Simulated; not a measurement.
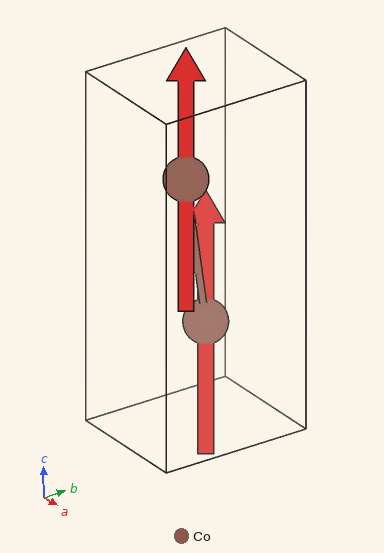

Ball-and-stick model, viewed slightly off an axis. The simulation cell is drawn as a box. Arrows are the site magnetic moments above 0.25 μB; longer means larger, and red and blue are up and down (without spin-orbit coupling the axis itself is arbitrary).

This is the state reached for Co. Computational set-up: DFT PBEsol, scalar-relativistic, plane waves, PAW, plane waves up to 420 eV, Brillouin-zone sampling on an 18×18×8 mesh, Gaussian smearing of 0.15 eV, collinear spins.

### What order do the moments form, and how large are they?

Ferromagnetic (within this cell). Site moments: 2 Co +1.6 μB. The net spin moment of the whole cell is 3.1 μB.

The cell started as a structure as deposited in the Crystallography Open Database. The geometry was optimised with DFT PBEsol, scalar-relativistic, plane waves, PAW.

The PBEsol cell relaxation behind this (2 atoms in its input) took 10 min of wall time on one thread of Arm Neoverse V1, with a peak memory of 1.1 GiB. The host was shared, so the time is rough. The program was a development build.
